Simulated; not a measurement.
# CaF2: rattled cells

The task, for CaF2: compute energies and forces of randomly disturbed cells.

Method: DFT PBE, scalar-relativistic, plane waves, PAW.

2 further runs of the same task are left out: 2 set aside as unsound or not needed.

## (1) The starting structure

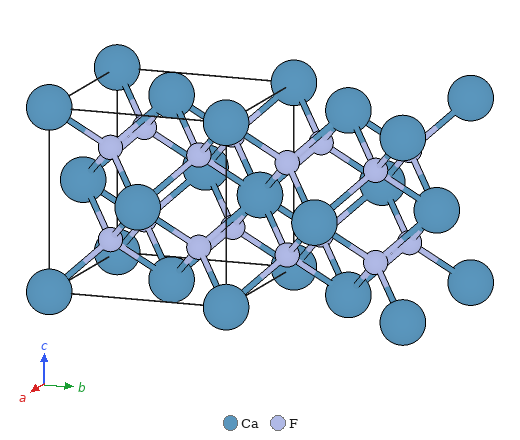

The starting structure, seen slightly off an axis (calcium blue, fluorine light blue). 1×2×1 cells are drawn. Atoms on the faces are drawn again on the opposite ones.

Structure file:

```cif
data_structure
_symmetry_space_group_name_H-M 'Fm-3m'
_symmetry_Int_Tables_number 225
_cell_length_a 5.5104
_cell_length_b 5.5104
_cell_length_c 5.5104
_cell_angle_alpha 90.000
_cell_angle_beta 90.000
_cell_angle_gamma 90.000
_cell_volume 167.32
loop_
_atom_site_label
_atom_site_type_symbol
_atom_site_symmetry_multiplicity
_atom_site_Wyckoff_symbol
_atom_site_fract_x
_atom_site_fract_y
_atom_site_fract_z
_atom_site_occupancy
Ca1 Ca 4 a 0.00000 0.00000 0.00000 1
F1 F 8 c 0.25000 0.25000 0.25000 1
```

It is built from the cell relaxed beforehand with the same method (13.94 Å³/atom).

## (2) The reference cell

The cell is repeated 4 times, 12 atoms in all. Reference values: F = -13759.2430 eV; pressure 0.02 GPa; largest force 0.000 eV/Å; gap on the mesh 7.14 eV. It was computed beforehand with the settings of the runs below.

## (3) Next: rattled cells

All atoms are moved at random with no net shift, in some cells together with a random strain.

## (4) At rms move = 0.058 Å

File input.yaml:

```yaml
crystal:
  lattice:
    - [5.0715110083, 0.0448052451, 0.1837488585]
    - [-0.0448052451, -5.4658431891, -0.1429802764]
    - [-0.1837488585, -0.1429802764, -5.1042467158]
  atoms:
    - { symbol: Ca, position: [-0.0050290571, 1.0009276736, 1.0058721546] }
    - { symbol: Ca, position: [0.4899158666, 0.5043397644, 0.9909857578] }
    - { symbol: Ca, position: [0.5036448805, 0.9900844892, 0.4937185198] }
    - { symbol: Ca, position: [-0.0035395577, 0.4922617113, 0.5021526097] }
    - { symbol: F, position: [0.2490538251, 0.247420232, 0.2618080236] }
    - { symbol: F, position: [0.7532971069, 0.7575795595, 0.2521045589] }
    - { symbol: F, position: [0.7538450912, 0.2450439378, 0.7446539487] }
    - { symbol: F, position: [0.2602038555, 0.747764267, 0.7397695704] }
    - { symbol: F, position: [0.7494493191, 0.7596391417, 0.752861919] }
    - { symbol: F, position: [0.2452156417, 0.2562898399, 0.7566619368] }
    - { symbol: F, position: [0.2526244565, 0.7573619314, 0.2482818066] }
    - { symbol: F, position: [0.7513185715, 0.2412874523, 0.2511291942] }
basis:
  ecutwfc: 420
kpoints:
  mp_grid: { grid: [4, 4, 4] }
hamiltonian:
  xc: pbe
scf:
  occupations: { method: gaussian, width: 0.05 }
output:
  forces: true
  stress: true
  eigenvalues: true
  write_density: true
  write_potential: true
  elf: true
  volumetric_format: npy
```

The run is started by

```sh
$ dft run input.yaml --threads 1 --pin off --max-ram 2560MiB --backend cpu --events-out ev --progress --plain --runs-dir out
```

Output, shortened:

```text
Warning: RAYON_NUM_THREADS=1 ignored (pool sized by the plan → 1); use --threads N
[...]
Pseudopotentials: kind: paw
Pseudopotential: Ca, paw, valence charge 10, recommended cutoff 420 eV (normal), Ca.paw
Pseudopotential: F, paw, valence charge 7, recommended cutoff 420 eV (normal), F.paw
Functional definition: PBE
[...]
Crystal: 12 atoms, lattice volume = 141.194 Å³
Basis set: ecut = 420 eV, 2777 PW (Γ), exchange–correlation on 72×80×72 points (8 copies of the dense FFT grid, shifted against one another)
Bands: 60, of which v1, the nominal top of the filled ones, is band 48 counted from 1 (47 counted from 0)
Symmetry: 1 space group operations
Space group: P1 (ITA 1), of the structure as read, at distance tolerance 5.2e-5 Å
k-points: 36 of 64 (time reversal used)
[...]
SCF iter   1: F=—  HF=-13757.163806 eV  |F-HF|=—  |Δ(HF+E_count)|=         —  Δρ=1.43e-3  dr2=2.14e-3  ethr=1.77e-3  ⟨swp⟩=9.4  Hψ=10156  notcnv=0  defer=10
[...]
SCF iter   7: F=-13757.166615 eV  HF=-13757.166615 eV  |F-HF|=7.55e-9  |Δ(HF+E_count)|=   8.10e-9  Δρ=3.08e-6  dr2=1.07e-8  ethr=1.04e-10  ⟨swp⟩=6.1  Hψ=13384  notcnv=0
[...]
SCF converged after 7 iterations
Free energy (F): -13757.166615 eV
[...]
E sigma→0 (E₀):  -13757.166615 eV
Fermi energy:    8.908649 eV
[...]
--- Forces (eV/Å), atoms counted from 1 ---
  atom   1  Ca     0.32358550    -0.23101201     0.18469232
  atom   2  Ca     0.76074651     0.42056265    -0.88162268
  atom   3  Ca    -0.02479563    -0.70570110    -0.12419621
  atom   4  Ca    -0.00710310    -0.45189752     0.36724275
  atom   5  F     -0.20864681    -0.68322991     0.26635248
  atom   6  F     -0.40467872     0.29518795    -0.00397891
  atom   7  F     -0.74675522    -0.64148187    -0.18421808
  atom   8  F     -1.01662766    -0.55003397    -0.10690808
[...]
--- Stress (GPa, compression-positive) ---
       24.924457      -0.216633      -5.486371
       -0.216633      15.085414      -4.398313
       -5.486371      -4.398313      24.000067
  P = ⅓ Tr σ = 21.3366 GPa (213.366 kbar)
--- Band table (eV; the first three rows and the last of 36) ---
[...]
```

Wall time 47 s (1 thread of AMD EPYC 7R43 (Zen 3), shared host); peak memory 0.51 GiB.

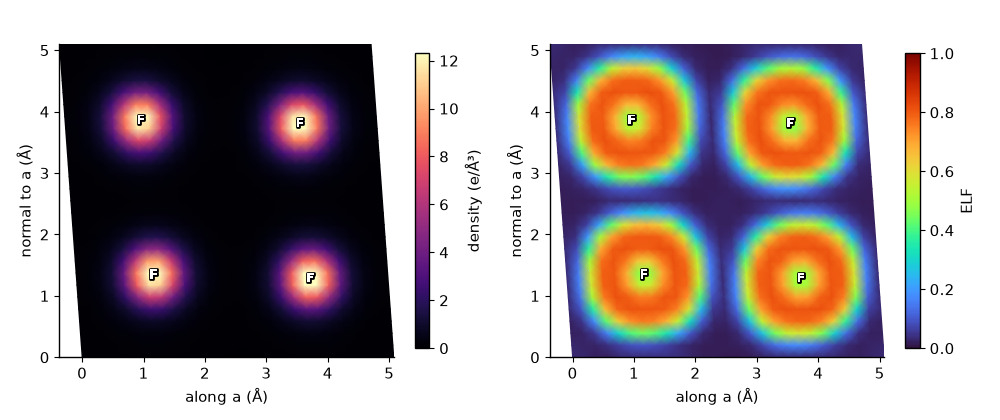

Density (left) and ELF (right) in a lattice plane of the grid's cell (edges 5.08 and 5.11 Å, at 0.241 of the third edge), which holds F. Only atoms in the plane are labelled. Both are smooth fields of the valence electrons: close to the nuclei they are not physical.

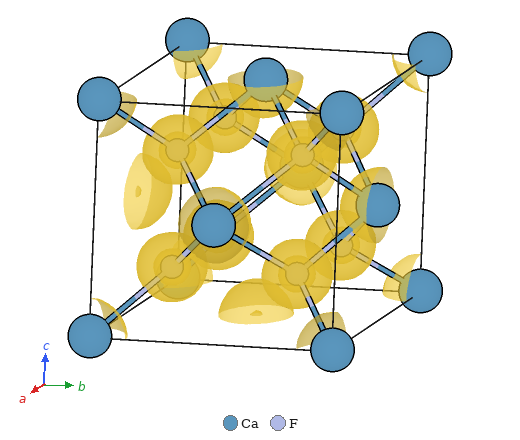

Surface of ELF = 0.76, drawn in one cell.

Maxima of ELF outside the ion cores: 0.82 in the shell around F, 0.5 Å from F.

## (5) At rms move = 0.096 Å

File input.yaml:

```yaml
crystal:
  lattice:
    - [5.510436673, 0.0, 0.0]
    - [0.0, -5.510436673, 0.0]
    - [0.0, 0.0, -5.510436673]
  atoms:
    - { symbol: Ca, position: [0.0026009058, 1.0057579989, 0.9967933541] }
    - { symbol: Ca, position: [0.4849458614, 0.5091039327, 0.9860194325] }
    - { symbol: Ca, position: [0.4754902296, 1.0157747973, 0.511416375] }
    - { symbol: Ca, position: [0.010385259, 0.5124544585, 0.4960245042] }
    - { symbol: F, position: [0.2573309423, 0.2515649309, 0.2594932176] }
    - { symbol: F, position: [0.7465379055, 0.7490779399, 0.2411698453] }
    - { symbol: F, position: [0.7472918183, 0.251800882, 0.7653752855] }
    - { symbol: F, position: [0.2562111269, 0.7207800935, 0.7514370519] }
    - { symbol: F, position: [0.7524774992, 0.7415154345, 0.7493990773] }
    - { symbol: F, position: [0.2480800137, 0.2549528633, 0.7449897317] }
    - { symbol: F, position: [0.2554546419, 0.7415778922, 0.2478340839] }
    - { symbol: F, position: [0.7631937965, 0.2456387764, 0.250048041] }
basis:
  ecutwfc: 420
kpoints:
  mp_grid: { grid: [4, 4, 4] }
hamiltonian:
  xc: pbe
scf:
  occupations: { method: gaussian, width: 0.05 }
output:
  forces: true
  stress: true
  eigenvalues: true
```

The run is started by

```sh
$ dft run input.yaml --threads 1 --pin off --max-ram 2560MiB --backend cpu --events-out ev --progress --plain --runs-dir out
```

Output, shortened:

```text
Warning: RAYON_NUM_THREADS=1 ignored (pool sized by the plan → 1); use --threads N
[...]
[... 4 set-up lines as earlier in the session ...]
[...]
Crystal: 12 atoms, lattice volume = 167.324 Å³
Basis set: ecut = 420 eV, 3239 PW (Γ), exchange–correlation on 80×80×80 points (8 copies of the dense FFT grid, shifted against one another)
Bands: 60, of which v1, the nominal top of the filled ones, is band 48 counted from 1 (47 counted from 0)
[... 1 set-up line as earlier in the session ...]
Space group: P1 (ITA 1), of the structure as read, at distance tolerance 5.5e-5 Å
k-points: 36 of 64 (time reversal used)
[...]
SCF iter   6: F=-13758.800775 eV  HF=-13758.800775 eV  |F-HF|=5.24e-8  |Δ(HF+E_count)|=   1.08e-7  Δρ=8.03e-6  dr2=9.35e-8  ethr=1.04e-10  ⟨swp⟩=8.2  Hψ=8196  notcnv=0
[...]
SCF converged after 6 iterations
Free energy (F): -13758.800775 eV
[...]
E sigma→0 (E₀):  -13758.800775 eV
Fermi energy:    6.840352 eV
[...]
--- Forces (eV/Å), atoms counted from 1 ---
  atom   1  Ca    -0.64234221     0.17724087    -0.38758642
  atom   2  Ca     1.29875904     0.51650713    -0.92537393
  atom   3  Ca     1.33507477     0.54169130     0.52123794
  atom   4  Ca    -1.00247521     0.38568840     0.31524891
  atom   5  F     -0.10139090     0.06863684     0.38033395
  atom   6  F      0.13396390    -0.09704999    -0.13670246
  atom   7  F     -0.05356094     0.18328342     0.37575262
  atom   8  F     -0.39781072    -1.25928062     0.34784585
[...]
--- Stress (GPa, compression-positive) ---
        0.829221       0.787608      -0.389472
        0.787608       1.336976      -0.157952
       -0.389472      -0.157952       1.373150
  P = ⅓ Tr σ = 1.1798 GPa (11.798 kbar)
--- Band table (eV; the first three rows and the last of 36) ---
[...]
```

Wall time 33 s (1 thread of AMD EPYC 7R43 (Zen 3), shared host); peak memory 0.55 GiB.

## (6) Point rms move = 0.041 Å

File input.yaml:

```yaml
crystal:
  lattice:
    - [4.9988862291, 0.1088835018, -0.2018463593]
    - [-0.1088835018, -5.4032679005, 0.1191795557]
    - [0.2018463593, 0.1191795557, -5.4756419908]
  atoms:
    - { symbol: Ca, position: [0.00032131, 0.9994370244, 0.9948616394] }
    - { symbol: Ca, position: [0.4980259007, 0.5037238362, 1.0008361553] }
    - { symbol: Ca, position: [0.5019936266, 0.9979619215, 0.4930783122] }
    - { symbol: Ca, position: [0.0050190746, 0.4998791886, 0.5070732151] }
    - { symbol: F, position: [0.2456882761, 0.2508178234, 0.2567484977] }
    - { symbol: F, position: [0.7518501563, 0.7495041848, 0.2565559286] }
    - { symbol: F, position: [0.7434750102, 0.2492489163, 0.7442352527] }
    - { symbol: F, position: [0.2471876113, 0.7480970709, 0.7478648179] }
    - { symbol: F, position: [0.7555567712, 0.7471909159, 0.7476005357] }
    - { symbol: F, position: [0.2409049865, 0.2548460608, 0.7447352088] }
    - { symbol: F, position: [0.2583296087, 0.7504871907, 0.2556372459] }
    - { symbol: F, position: [0.7516476678, 0.2488058666, 0.2507731909] }
basis:
  ecutwfc: 420
kpoints:
  mp_grid: { grid: [4, 4, 4] }
hamiltonian:
  xc: pbe
scf:
  occupations: { method: gaussian, width: 0.05 }
output:
  forces: true
  stress: true
  eigenvalues: true
```

The run is started by

```sh
$ dft run input.yaml --threads 1 --pin off --max-ram 2560MiB --backend cpu --events-out ev --progress --plain --runs-dir out
```

Output, shortened:

```text
[...]
SCF converged after 7 iterations
Free energy (F): -13757.911318 eV
[...]
E sigma→0 (E₀):  -13757.911318 eV
Fermi energy:    8.421592 eV
[...]
--- Forces (eV/Å), atoms counted from 1 ---
  atom   1  Ca    -0.07856554    -0.15442343    -0.29074988
  atom   2  Ca     0.08844938     0.30561857     0.02131718
  atom   3  Ca    -0.11830209    -0.31035478    -0.40061471
  atom   4  Ca    -0.22869658     0.15498618     0.40853507
  atom   5  F      0.39836087     0.40442291     0.32105199
  atom   6  F      0.43209681     0.39210084     0.26462418
  atom   7  F      0.05659726     0.34814043    -0.39508051
  atom   8  F      0.55569730     0.09311644    -0.35713464
[...]
--- Stress (GPa, compression-positive) ---
       21.465430      -1.298230       3.906518
       -1.298230      11.465023       2.774067
        3.906518       2.774067       9.717268
  P = ⅓ Tr σ = 14.2159 GPa (142.159 kbar)
--- Band table (eV; the first three rows and the last of 36) ---
[...]
```

Wall time 31 s (1 thread of AMD EPYC 7R43 (Zen 3), shared host); peak memory 0.53 GiB.

## (7) rms move = 0.061 Å

File input.yaml:

```yaml
crystal:
  lattice:
    - [5.0757960788, -0.038892568, -0.0739330795]
    - [0.038892568, -5.3039815985, -0.0708243586]
    - [0.0739330795, -0.0708243586, -5.7372212897]
  atoms:
    - { symbol: Ca, position: [-0.0037322599, 1.0002883624, 0.9989324896] }
    - { symbol: Ca, position: [0.4960747365, 0.4965649876, 0.9923827734] }
    - { symbol: Ca, position: [0.5050869786, 1.0071417694, 0.5053474895] }
    - { symbol: Ca, position: [0.0039201374, 0.4864092024, 0.5040213855] }
    - { symbol: F, position: [0.2540907911, 0.2607147046, 0.239279213] }
    - { symbol: F, position: [0.7469340331, 0.7536551913, 0.2470363087] }
    - { symbol: F, position: [0.7434596705, 0.2456047142, 0.7604050695] }
    - { symbol: F, position: [0.2564117356, 0.7509912592, 0.7540805193] }
    - { symbol: F, position: [0.7489324694, 0.7484485223, 0.7392462439] }
    - { symbol: F, position: [0.255332093, 0.2389758121, 0.7600762495] }
    - { symbol: F, position: [0.2494667914, 0.7602869422, 0.2459741033] }
    - { symbol: F, position: [0.7440228233, 0.2509185322, 0.2532181547] }
basis:
  ecutwfc: 420
kpoints:
  mp_grid: { grid: [4, 4, 4] }
hamiltonian:
  xc: pbe
scf:
  occupations: { method: gaussian, width: 0.05 }
output:
  forces: true
  stress: true
  eigenvalues: true
```

The run is started by

```sh
$ dft run input.yaml --threads 1 --pin off --max-ram 2560MiB --backend cpu --events-out ev --progress --plain --runs-dir out
```

Output, shortened:

```text
Warning: RAYON_NUM_THREADS=1 ignored (pool sized by the plan → 1); use --threads N
[...]
[... 4 set-up lines as earlier in the session ...]
[...]
Crystal: 12 atoms, lattice volume = 154.394 Å³
Basis set: ecut = 420 eV, 3033 PW (Γ), exchange–correlation on 72×72×80 points (8 copies of the dense FFT grid, shifted against one another)
Bands: 60, of which v1, the nominal top of the filled ones, is band 48 counted from 1 (47 counted from 0)
[... 1 set-up line as earlier in the session ...]
Space group: P1 (ITA 1), of the structure as read, at distance tolerance 5.4e-5 Å
k-points: 36 of 64 (time reversal used)
[...]
SCF iter   7: F=-13758.283839 eV  HF=-13758.283839 eV  |F-HF|=5.96e-9  |Δ(HF+E_count)|=   1.39e-8  Δρ=2.22e-6  dr2=6.24e-9  ethr=1.04e-10  ⟨swp⟩=4.0  Hψ=6325  notcnv=0
[...]
SCF converged after 7 iterations
Free energy (F): -13758.283839 eV
[...]
E sigma→0 (E₀):  -13758.283839 eV
Fermi energy:    7.872740 eV
[...]
--- Forces (eV/Å), atoms counted from 1 ---
  atom   1  Ca     0.03002125     0.33637000    -0.38896939
  atom   2  Ca     0.17487878    -0.54571903    -0.51137663
  atom   3  Ca    -0.19183287     0.52093207     0.49327699
  atom   4  Ca    -0.05090917    -0.66240232     0.38704877
  atom   5  F     -0.42974614     0.29038603    -0.40897034
  atom   6  F      0.02545494     0.28976443    -0.03494260
  atom   7  F      0.32700281    -0.03518118     0.35411408
  atom   8  F     -0.42566595     0.27146610     0.25999723
[...]
--- Stress (GPa, compression-positive) ---
       15.206414       0.554057       1.412389
        0.554057       9.433296      -1.318785
        1.412389      -1.318785      -0.462434
  P = ⅓ Tr σ = 8.0591 GPa (80.591 kbar)
--- Band table (eV; the first three rows and the last of 36) ---
[...]
```

It took 30 s on 1 thread of AMD EPYC 7R43 (Zen 3), shared host; peak memory 0.52 GiB.

## (8) rms move = 0.095 Å

File input.yaml:

```yaml
crystal:
  lattice:
    - [5.6095647564, -0.0035854886, 0.054002851]
    - [0.0035854886, -5.4744625627, 0.0543891259]
    - [-0.054002851, 0.0543891259, -5.4478895257]
  atoms:
    - { symbol: Ca, position: [-0.0212927151, 1.0025461478, 1.0041828557] }
    - { symbol: Ca, position: [0.5249733217, 0.4922800683, 0.9936846967] }
    - { symbol: Ca, position: [0.4996642376, 1.0038987346, 0.5020165179] }
    - { symbol: Ca, position: [-0.0072052937, 0.5005756418, 0.487293596] }
    - { symbol: F, position: [0.257173672, 0.2575717149, 0.2603380852] }
    - { symbol: F, position: [0.7517144423, 0.7607931738, 0.2420029929] }
    - { symbol: F, position: [0.751663385, 0.2340843862, 0.7407902794] }
    - { symbol: F, position: [0.2721636983, 0.7455125151, 0.7608213123] }
    - { symbol: F, position: [0.7317254393, 0.7597950206, 0.7616201605] }
    - { symbol: F, position: [0.2525855616, 0.2492757155, 0.7555172893] }
    - { symbol: F, position: [0.2433911902, 0.7460886294, 0.2442799206] }
    - { symbol: F, position: [0.7434430607, 0.2475782522, 0.2474522935] }
basis:
  ecutwfc: 420
kpoints:
  mp_grid: { grid: [4, 4, 4] }
hamiltonian:
  xc: pbe
scf:
  occupations: { method: gaussian, width: 0.05 }
output:
  forces: true
  stress: true
  eigenvalues: true
```

The run is started by

```sh
$ dft run input.yaml --threads 1 --pin off --max-ram 2560MiB --backend cpu --events-out ev --progress --plain --runs-dir out
```

Output, shortened:

```text
Warning: RAYON_NUM_THREADS=1 ignored (pool sized by the plan → 1); use --threads N
[...]
[... 4 set-up lines as earlier in the session ...]
[...]
Crystal: 12 atoms, lattice volume = 167.269 Å³
Basis set: ecut = 420 eV, 3255 PW (Γ), exchange–correlation on 80×80×80 points (8 copies of the dense FFT grid, shifted against one another)
Bands: 60, of which v1, the nominal top of the filled ones, is band 48 counted from 1 (47 counted from 0)
[... 2 set-up lines as earlier in the session ...]
k-points: 36 of 64 (time reversal used)
[...]
SCF iter   6: F=-13758.790768 eV  HF=-13758.790768 eV  |F-HF|=5.21e-8  |Δ(HF+E_count)|=   1.92e-7  Δρ=6.77e-6  dr2=5.52e-8  ethr=1.04e-10  ⟨swp⟩=10.2  Hψ=8357  notcnv=0
[...]
SCF converged after 6 iterations
Free energy (F): -13758.790768 eV
[...]
E sigma→0 (E₀):  -13758.790768 eV
Fermi energy:    6.863525 eV
[...]
--- Forces (eV/Å), atoms counted from 1 ---
  atom   1  Ca     1.30815738     0.18746450     0.17469117
  atom   2  Ca    -1.32878719    -0.28900172     0.00506159
  atom   3  Ca    -0.78115607     0.35224847     0.07083488
  atom   4  Ca     0.83703327    -0.17960824    -0.41587535
  atom   5  F     -0.28419061     0.12991951     0.13204954
  atom   6  F     -0.05962813     0.33545964    -0.49119486
  atom   7  F      0.21008531    -0.65705572    -0.05380537
  atom   8  F     -0.70010511    -0.06887512     0.40080959
[...]
--- Stress (GPa, compression-positive) ---
       -1.392941      -0.071801      -0.694804
       -0.071801       1.798241       0.086237
       -0.694804       0.086237       2.278521
  P = ⅓ Tr σ = 0.8946 GPa (8.946 kbar)
--- Band table (eV; the first three rows and the last of 36) ---
[...]
```

Run time: 32 s. Hardware: 1 thread of AMD EPYC 7R43 (Zen 3), shared host; peak memory 0.54 GiB.

## (9) The scan collected

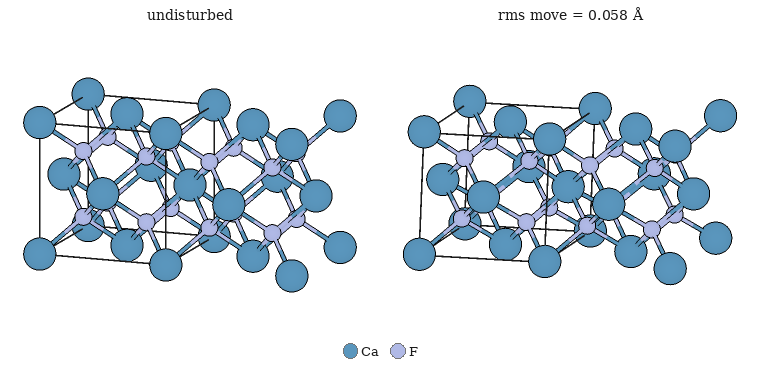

The undisturbed cell and the costliest point of the scan, at one scale, with neighbouring cells.

All points in order; energies are free energies above the reference cell:

```csv
rms move (Å),ΔE (meV/atom),largest force (eV/Å),shortest distance (Å),pressure (GPa),gap on the mesh (eV)
0.000,0.0,0.00,2.39,0.0,7.14
0.041,111.0,0.72,2.19,14.2,7.31
0.058,173.0,1.24,2.10,21.3,7.75
0.061,79.9,0.77,2.22,8.1,6.68
0.095,37.7,1.36,2.27,0.9,6.56
0.096,36.9,1.68,2.15,1.2,6.62
```

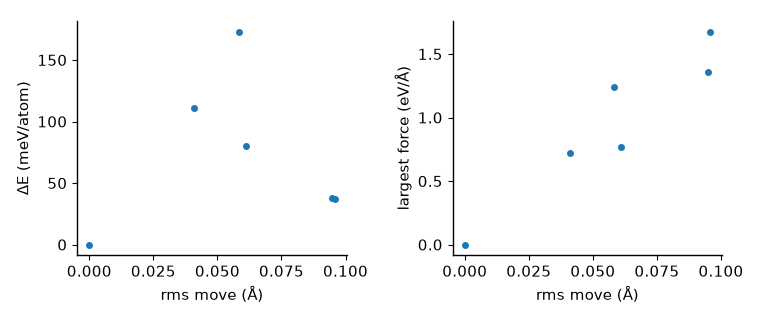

ΔE and largest force along the scan.

## (10) Outcome

| quantity | value |
| --- | --- |
| costliest cell | 173.0 meV/atom at an rms move of 0.058 Å |

In words: The cost runs from 36.9 to 173.0 meV/atom. Energy over the square of the rms move lies between 4.0 and 66.0 eV/Å² per atom; a harmonic solid under isotropic random moves would keep it roughly constant, while strain and close contacts change it. The gap on the mesh stays between 6.56 and 7.75 eV.
